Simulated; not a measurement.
Run report: Ta8HN8, nudged elastic band (part 2 of 2)

Continued. System: Ta8HN8 (defect cell, 17 atoms in the cell). Method: DFT PBE, scalar-relativistic, plane waves, PAW, no spin polarisation; cutoff 420 eV, 4×5×5 k-mesh, Gaussian smearing of 0.1 eV. The structure derives from an entry of the Crystallography Open Database. It belongs to a series of runs on one base structure; here: climbing-image band for the jump of H by 2.89 A.

Geometry of the input (Å; fractional positions):
```
0.0000  0.0000  -5.7955
5.9004  0.0000  0.0000
-2.9502  -5.1099  0.0000
Ta 0.2500  0.8333  0.1667
Ta 0.7500  0.8333  0.1667
Ta 0.2500  0.3329  0.1658
Ta 0.7500  0.3384  0.1768
Ta 0.2500  0.8342  0.6671
Ta 0.7500  0.8232  0.6616
Ta 0.2500  0.3329  0.6671
Ta 0.7500  0.3384  0.6616
N  0.4975  0.5039  0.0019
N  0.0025  0.5039  0.0020
N  0.4975  -0.0019  0.0019
N  0.0025  -0.0020  0.0020
N  0.5012  0.5000  0.5000
N  -0.0013  0.5000  0.5000
N  0.4975  -0.0019  0.4961
N  0.0025  -0.0020  0.4961
H  0.7505  0.1667  0.8333
```

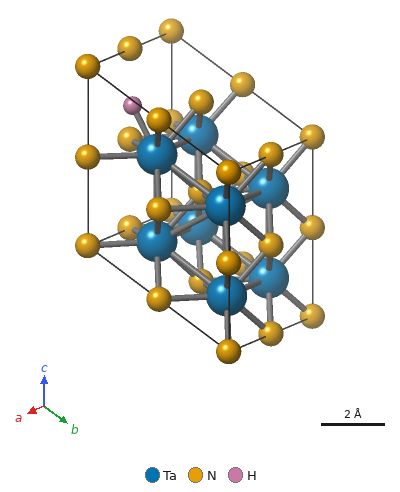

Fig. 1: The input geometry (ball-and-stick view of the cell of the calculation, seen slightly off an axis).

Output, continued
```
  k-point 0: bands = ["-48.3180", "-48.2739", "-48.2541", "-48.2541", "-48.2120", "-48.2120", "-48.2012", "-48.1587", "-15.5722", "-15.4512", "-15.3733", "-15.3733", "-15.3245", "-15.3245", "-15.2971", "-15.2910", "-15.2211", "-15.2211", "-14.7460", "-14.6388", "-14.6388", "-14.6139", "-14.6139", "-14.6109", "-14.5709", "-14.5491", "-14.5491", "-14.5249", "-14.3960", "-14.3960", "-14.3238", "-14.3238", "2.2574", "4.1870", "4.2089", "4.2089", "4.4980", "4.5825", "4.5825", "4.7290", "10.3349", "10.9668", "11.8188", "11.8188", "12.5452", "12.6765", "12.6765", "13.5148", "13.9964", "13.9964", "14.3514", "14.3514", "14.5615", "14.7656", "14.8349", "14.8349", "15.5284", "15.5284", "15.5724", "16.2360", "16.2360", "16.3757", "16.6708", "16.6708", "16.7294", "16.8980", "16.8980", "17.3780", "19.3481", "19.6509", "19.6509", "20.0586", "20.0586", "20.9323", "22.1746", "22.9786", "22.9786", "23.1581", "23.1683", "23.1683", "23.2387", "23.3743", "23.3743", "23.7455", "23.7455", "23.7684", "23.9030", "23.9030", "24.4636", "24.4636"]
  k-point 1: bands = ["-48.3117", "-48.2677", "-48.2589", "-48.2541", "-48.2167", "-48.2120", "-48.2028", "-48.1602", "-15.5480", "-15.3930", "-15.3449", "-15.3272", "-15.3195", "-15.2989", "-15.2929", "-15.2410", "-15.1734", "-15.1486", "-14.7331", "-14.6954", "-14.6808", "-14.6268", "-14.6150", "-14.6064", "-14.5982", "-14.5870", "-14.5742", "-14.5202", "-14.4966", "-14.4173", "-14.4149", "-14.3434", "2.4517", "4.1129", "4.2292", "4.2584", "4.3988", "4.5321", "4.5935", "4.7005", "10.5167", "11.2403", "12.0087", "12.0468", "12.5777", "12.7025", "12.7568", "13.2177", "13.4268", "14.0110", "14.5401", "14.7678", "14.8528", "14.8876", "14.9619", "15.0314", "15.1612", "15.6116", "15.6539", "15.7341", "15.9129", "16.0483", "16.0615", "16.6132", "16.9020", "17.2125", "17.5913", "17.7227", "19.0069", "19.3214", "19.4456", "19.4640", "20.3831", "21.2482", "22.4483", "22.5268", "22.7806", "22.8663", "22.9639", "23.1435", "23.1908", "23.2554", "23.3856", "23.4086", "23.5224", "23.7970", "23.8002", "23.9530", "24.4460", "24.4797"]
  k-point 2: bands = ["-48.2963", "-48.2721", "-48.2541", "-48.2529", "-48.2294", "-48.2120", "-48.2051", "-48.1624", "-15.4860", "-15.4056", "-15.3254", "-15.3015", "-15.2788", "-15.2105", "-15.1365", "-15.0709", "-15.0695", "-14.9419", "-14.8214", "-14.8006", "-14.7439", "-14.7187", "-14.7003", "-14.6962", "-14.6514", "-14.6367", "-14.6124", "-14.5777", "-14.5588", "-14.4766", "-14.4685", "-14.3903", "2.9626", "3.6507", "4.2571", "4.2621", "4.4141", "4.5026", "4.6118", "4.6588", "10.8122", "11.9058", "12.3969", "12.4439", "12.5147", "12.6283", "12.7677", "13.2767", "13.3112", "13.7047", "14.3925", "14.6932", "14.7627", "14.9262", "15.0831", "15.3114", "15.3489", "15.3808", "15.5059", "15.5834", "15.7145", "15.7786", "16.0215", "16.3817", "17.0580", "17.1944", "18.4073", "18.5558", "18.6392", "18.6952", "18.9911", "19.1426", "21.1811", "21.3428", "21.4556", "21.5769", "22.2623", "22.3688", "22.3799", "22.4827", "22.8284", "22.9886", "23.1296", "23.1556", "23.6099", "23.8622", "24.0485", "24.1191", "24.3791", "24.4662"]
  k-point 49: bands = ["-48.2880", "-48.2698", "-48.2544", "-48.2435", "-48.2366", "-48.2259", "-48.1921", "-48.1743", "-15.2904", "-15.2556", "-15.2058", "-15.1690", "-15.1617", "-15.1520", "-15.1385", "-15.0959", "-15.0924", "-15.0706", "-14.9541", "-14.8598", "-14.8416", "-14.8226", "-14.7926", "-14.7782", "-14.6486", "-14.6263", "-14.6099", "-14.5890", "-14.5870", "-14.5499", "-14.4408", "-14.4086", "3.2163", "3.9454", "4.0940", "4.2272", "4.3634", "4.4266", "4.4576", "4.6927", "10.7751", "12.5620", "12.6185", "12.6350", "12.6605", "12.7003", "12.7221", "13.7320", "14.0066", "14.0837", "14.1485", "14.3269", "14.4617", "14.5015", "14.5727", "14.6622", "15.0195", "15.0906", "15.1437", "15.3146", "15.6480", "15.7280", "15.8570", "15.9425", "17.9455", "18.2449", "18.2608", "18.4638", "18.7283", "18.8468", "18.8826", "19.2736", "20.9526", "21.3466", "21.6374", "21.9962", "22.0348", "22.2094", "22.4520", "22.6458", "22.7145", "22.9378", "23.5309", "23.5886", "23.6184", "23.6473", "23.7299", "23.7821", "24.0516", "24.2911"]
this run last wrote the band of iteration 5 to [file]
--- NEB band (7 images, 5 band iterations, 181 SCF iterations) ---
  forward barrier  = 1.853149 eV
  backward barrier = 1.853149 eV
  lagrangian_above_aufbau_ev (what the smearing adds, to first order; not taken off the barriers): saddle image -0.010075 eV, end points -0.006827 and -0.006827 eV
  climbing image's point = of an order that was not read
  energies are F+E_penalty+E_count in eV, relative to image 0
  image     s (Å)  Δ vs image 0  max|band force component| (eV/Å)
      0    0.0000      0.000000                                 —
      1    0.4704      0.193971                          1.059e-2
      2    0.9408      1.033443                          6.623e-3
  *   3    1.4111      1.853149                          1.550e-2
      4    1.8814      1.033443                          6.622e-3
      5    2.3518      0.193971                          1.059e-2
      6    2.8222     -0.000000                                 —
  climbing-image geometry (image 3):
  cell:  # Å, volume = 174.7363 Å³
    - [0.0, 0.0, -5.7955432031]
    - [5.9003693593, 0.0, 0.0]
    - [-2.9501846797, -5.1098697569, 0.0]
  atoms:
    - { symbol: Ta, position: [0.2514491548730194, 0.8333345941879023, 0.16666566485941006] }
    - { symbol: Ta, position: [0.7485508451664595, 0.833334594068431, 0.1666656647702467] }
    - { symbol: Ta, position: [0.2510979671817487, 0.33444590329132745, 0.16888827579921611] }
    - { symbol: Ta, position: [0.7489020329222876, 0.3344459035938473, 0.16888827681632276] }
    - { symbol: Ta, position: [0.2510979447514335, 0.8311120247686394, 0.6655543658825293] }
    - { symbol: Ta, position: [0.7489020557651668, 0.8311120239127412, 0.6655543656642064] }
    - { symbol: Ta, position: [0.25109797825360136, 0.3344459192349019, 0.6655543186895037] }
    - { symbol: Ta, position: [0.7489020218336939, 0.33444591965191445, 0.6655543182952884] }
    - { symbol: N, position: [0.49999999977047654, 0.4991686742292318, -0.0004173053680342304] }
    - { symbol: N, position: [5.551279962097383e-10, 0.5094751318654125, 0.004735822877349273] }
    - { symbol: N, position: [0.4999999996430888, 0.000417616817101369, -0.0004173507438964171] }
    - { symbol: N, position: [4.5400237589767094e-10, -0.004735634936045715, 0.004735822559093523] }
    - { symbol: N, position: [0.4999999998002195, 0.5000012852193263, 0.49999901448630085] }
    - { symbol: N, position: [2.123887376213918e-10, 0.5000012999245168, 0.49999895151234003] }
    - { symbol: N, position: [0.49999999993649763, 0.00041757355983484956, 0.500831597011741] }
    - { symbol: N, position: [5.422474629949637e-10, -0.004735597225356658, 0.4905251336422066] }
    - { symbol: H, position: [0.9999999983385413, 0.16666912383627375, 0.8333324471461759] }
```

The last band as extended XYZ (Å, eV, eV/Å)
```
17
Lattice="0.0000 0.0000 -5.7955 5.9004 0.0000 0.0000 -2.9502 -5.1099 0.0000" Properties=species:S:1:pos:R:3:forces:R:3 image=0 energy=-82562.78542
Ta    4.4253   -0.8516   -1.4490    0.0000   0.0000  -0.0002
Ta    4.4253   -0.8516   -4.3468   -0.0004  -0.0002   0.0001
Ta    1.4751   -0.8471   -1.4489   -0.0001   0.0004  -0.0006
Ta    1.4751   -0.9033   -4.3466    0.0000   0.0012  -0.0006
Ta    2.9541   -3.4088   -1.4489    0.0003  -0.0002  -0.0007
Ta    2.9054   -3.3807   -4.3466    0.0011  -0.0006  -0.0006
Ta   -0.0039   -3.4088   -1.4489   -0.0004  -0.0002  -0.0001
Ta    0.0448   -3.3807   -4.3467   -0.0012  -0.0007   0.0003
N     2.9674   -0.0099   -2.8834   -0.0006   0.0001  -0.0003
N     2.9675   -0.0100   -0.0147   -0.0003   0.0006   0.0008
N    -0.0171   -0.0099   -2.8833    0.0002   0.0002  -0.0011
N    -0.0173   -0.0100   -0.0146    0.0009   0.0005   0.0005
N     1.4751   -2.5549   -2.9049   -0.0003  -0.0001   0.0001
N     1.4751   -2.5549    0.0073    0.0003   0.0002  -0.0013
N    -1.4751   -2.5351   -2.8834   -0.0002  -0.0006  -0.0004
N    -1.4751   -2.5349   -0.0147    0.0004  -0.0006   0.0008
H    -1.4751   -4.2582   -4.3493    0.0003   0.0002   0.0032
17
Lattice="0.0000 0.0000 -5.7955 5.9004 0.0000 0.0000 -2.9502 -5.1099 0.0000" Properties=species:S:1:pos:R:3:forces:R:3 image=1 energy=-82562.59145
Ta    4.4253   -0.8516   -1.4578    0.0000   0.0000  -0.0601
Ta    4.4253   -0.8516   -4.3522    0.0000   0.0000  -0.0639
Ta    1.4751   -0.8510   -1.4442    0.0000   0.0172  -0.0471
Ta    1.4751   -0.8920   -4.3390    0.0000  -0.0407  -0.0583
Ta    2.9508   -3.4069   -1.4442    0.0149  -0.0086  -0.0471
Ta    2.9153   -3.3864   -4.3390   -0.0353   0.0204  -0.0583
Ta   -0.0006   -3.4069   -1.4442   -0.0149  -0.0086  -0.0471
Ta    0.0349   -3.3864   -4.3390    0.0353   0.0204  -0.0583
N     2.9535   -0.0019   -2.8922    0.0156  -0.0090  -0.0591
N     2.9826   -0.0187   -0.0239   -0.0197   0.0114  -0.0741
N    -0.0033   -0.0019   -2.8922   -0.0156  -0.0090  -0.0591
N    -0.0324   -0.0187   -0.0239    0.0197   0.0114  -0.0741
N     1.4751   -2.5549   -2.8897    0.0000   0.0000  -0.0595
N     1.4751   -2.5549    0.0229    0.0000   0.0000  -0.0477
N    -1.4751   -2.5511   -2.8922    0.0000   0.0181  -0.0591
N    -1.4751   -2.5175   -0.0239    0.0000  -0.0227  -0.0741
H    -1.4751   -4.2582   -4.8305    0.0000   0.0000   0.9471
17
Lattice="0.0000 0.0000 -5.7955 5.9004 0.0000 0.0000 -2.9502 -5.1099 0.0000" Properties=species:S:1:pos:R:3:forces:R:3 image=2 energy=-82561.75198
Ta    4.4253   -0.8516   -1.4577    0.0000   0.0000  -0.1456
Ta    4.4253   -0.8516   -4.3448    0.0000   0.0000  -0.1819
Ta    1.4751   -0.8589   -1.4488    0.0000   0.0232  -0.1131
Ta    1.4751   -0.8721   -4.3401    0.0000  -0.0411  -0.1498
Ta    2.9439   -3.4030   -1.4488    0.0201  -0.0116  -0.1131
Ta    2.9324   -3.3963   -4.3401   -0.0356   0.0206  -0.1498
Ta    0.0063   -3.4030   -1.4488   -0.0201  -0.0116  -0.1131
Ta    0.0178   -3.3963   -4.3401    0.0356   0.0206  -0.1499
N     2.9470    0.0018   -2.8935    0.0060  -0.0035  -0.1278
N     2.9914   -0.0238   -0.0182    0.0010  -0.0006  -0.2405
N     0.0032    0.0018   -2.8935   -0.0060  -0.0035  -0.1278
N    -0.0412   -0.0238   -0.0182   -0.0010  -0.0006  -0.2405
N     1.4751   -2.5549   -2.8886    0.0000   0.0000  -0.1022
N     1.4751   -2.5549    0.0192    0.0000   0.0000  -0.0496
N    -1.4751   -2.5586   -2.8935    0.0000   0.0069  -0.1278
N    -1.4751   -2.5074   -0.0182    0.0000   0.0012  -0.2405
H    -1.4751   -4.2582   -5.3130    0.0000   0.0000   2.3731
17
Lattice="0.0000 0.0000 -5.7955 5.9004 0.0000 0.0000 -2.9502 -5.1099 0.0000" Properties=species:S:1:pos:R:3:forces:R:3 image=3 energy=-82560.93228
Ta    4.4253   -0.8516   -1.4573    0.0000   0.0000  -0.0060
Ta    4.4253   -0.8516   -4.3383    0.0000   0.0000   0.0060
Ta    1.4751   -0.8630   -1.4552    0.0000   0.0083   0.0083
Ta    1.4751   -0.8630   -4.3403    0.0000   0.0083  -0.0083
Ta    2.9404   -3.4009   -1.4552    0.0072  -0.0041   0.0083
Ta    2.9404   -3.4009   -4.3403    0.0072  -0.0041  -0.0083
Ta    0.0098   -3.4009   -1.4552   -0.0071  -0.0041   0.0083
Ta    0.0098   -3.4009   -4.3403   -0.0071  -0.0041  -0.0083
N     2.9465    0.0021   -2.8978    0.0134  -0.0078   0.0000
N     2.9921   -0.0242    0.0000    0.0130  -0.0075   0.0000
N     0.0037    0.0021   -2.8978   -0.0134  -0.0078   0.0000
N    -0.0419   -0.0242    0.0000   -0.0130  -0.0075   0.0000
N     1.4751   -2.5549   -2.8978    0.0000   0.0000   0.0000
N     1.4751   -2.5549    0.0000    0.0000   0.0000   0.0000
N    -1.4751   -2.5592   -2.8978    0.0000   0.0155   0.0000
N    -1.4751   -2.5065    0.0000    0.0000   0.0150   0.0000
H    -1.4751   -4.2582   -5.7955    0.0000   0.0000   0.0000
17
Lattice="0.0000 0.0000 -5.7955 5.9004 0.0000 0.0000 -2.9502 -5.1099 0.0000" Properties=species:S:1:pos:R:3:forces:R:3 image=4 energy=-82561.75198
Ta    4.4253   -0.8516   -1.4507    0.0000   0.0000   0.1819
Ta    4.4253   -0.8516   -4.3378    0.0000   0.0000   0.1456
Ta    1.4751   -0.8721   -1.4554    0.0000  -0.0411   0.1499
Ta    1.4751   -0.8589   -4.3468    0.0000   0.0232   0.1131
Ta    2.9324   -3.3963   -1.4554   -0.0356   0.0206   0.1498
Ta    2.9439   -3.4030   -4.3468    0.0201  -0.0116   0.1131
Ta    0.0178   -3.3963   -1.4554    0.0356   0.0206   0.1499
Ta    0.0063   -3.4030   -4.3468   -0.0201  -0.0116   0.1131
N     2.9470    0.0018   -2.9020    0.0060  -0.0035   0.1278
N     2.9914   -0.0238    0.0182    0.0010  -0.0006   0.2405
N     0.0032    0.0018   -2.9020   -0.0060  -0.0035   0.1278
N    -0.0412   -0.0238    0.0182   -0.0010  -0.0006   0.2405
N     1.4751   -2.5549   -2.9069    0.0000   0.0000   0.1022
N     1.4751   -2.5549   -0.0192    0.0000   0.0000   0.0496
N    -1.4751   -2.5586   -2.9020    0.0000   0.0069   0.1278
N    -1.4751   -2.5074    0.0182    0.0000   0.0012   0.2405
H    -1.4751   -4.2582   -6.2781    0.0000   0.0000  -2.3731
17
Lattice="0.0000 0.0000 -5.7955 5.9004 0.0000 0.0000 -2.9502 -5.1099 0.0000" Properties=species:S:1:pos:R:3:forces:R:3 image=5 energy=-82562.59145
Ta    4.4253   -0.8516   -1.4433    0.0000   0.0000   0.0639
Ta    4.4253   -0.8516   -4.3377    0.0000   0.0000   0.0601
Ta    1.4751   -0.8920   -1.4566    0.0000  -0.0407   0.0583
Ta    1.4751   -0.8510   -4.3514    0.0000   0.0172   0.0471
Ta    2.9153   -3.3864   -1.4566   -0.0353   0.0204   0.0583
Ta    2.9508   -3.4069   -4.3514    0.0149  -0.0086   0.0471
Ta    0.0349   -3.3864   -1.4566    0.0353   0.0204   0.0583
Ta   -0.0006   -3.4069   -4.3514   -0.0149  -0.0086   0.0471
N     2.9535   -0.0019   -2.9033    0.0156  -0.0090   0.0591
N     2.9826   -0.0187    0.0239   -0.0197   0.0114   0.0741
N    -0.0033   -0.0019   -2.9033   -0.0156  -0.0090   0.0591
N    -0.0324   -0.0187    0.0239    0.0197   0.0114   0.0741
N     1.4751   -2.5549   -2.9058    0.0000   0.0000   0.0595
N     1.4751   -2.5549   -0.0229    0.0000   0.0000   0.0477
N    -1.4751   -2.5511   -2.9033    0.0000   0.0181   0.0591
N    -1.4751   -2.5175    0.0239    0.0000  -0.0227   0.0741
H    -1.4751   -4.2582   -6.7606    0.0000   0.0000  -0.9471
17
Lattice="0.0000 0.0000 -5.7955 5.9004 0.0000 0.0000 -2.9502 -5.1099 0.0000" Properties=species:S:1:pos:R:3:forces:R:3 image=6 energy=-82562.78542
Ta    4.4253   -0.8516   -1.4488   -0.0004  -0.0002  -0.0001
Ta    4.4253   -0.8516   -4.3465    0.0000   0.0000   0.0002
Ta    1.4751   -0.9033   -1.4489    0.0000   0.0012   0.0006
Ta    1.4751   -0.8471   -4.3467   -0.0001   0.0004   0.0006
Ta    2.9054   -3.3807   -1.4489    0.0011  -0.0006   0.0006
Ta    2.9541   -3.4088   -4.3467    0.0003  -0.0002   0.0007
Ta    0.0448   -3.3807   -1.4489   -0.0012  -0.0007  -0.0003
Ta   -0.0039   -3.4088   -4.3466   -0.0004  -0.0002   0.0001
N     2.9674   -0.0099   -2.9121   -0.0006   0.0001   0.0003
N     2.9675   -0.0100    0.0147   -0.0003   0.0006  -0.0008
N    -0.0171   -0.0099   -2.9122    0.0002   0.0002   0.0011
N    -0.0173   -0.0100    0.0146    0.0009   0.0005  -0.0005
N     1.4751   -2.5549   -2.8907   -0.0003  -0.0001  -0.0001
N     1.4751   -2.5549   -0.0073    0.0003   0.0002   0.0013
N    -1.4751   -2.5351   -2.9121   -0.0002  -0.0006   0.0004
N    -1.4751   -2.5349    0.0147    0.0004  -0.0006  -0.0008
H    -1.4751   -4.2582   -7.2418    0.0003   0.0002  -0.0032
```

The PBE path search behind this (17 atoms in its input) took 10 min on 4 threads of Arm Neoverse V2, with a peak memory of 2.6 GiB. Launch command: `dft run input.yaml --threads 4 --pin off --max-ram 10240MiB --backend cpu --events-out ev --progress --plain --runs-dir out`. The host was shared with other jobs. The program was a development build.
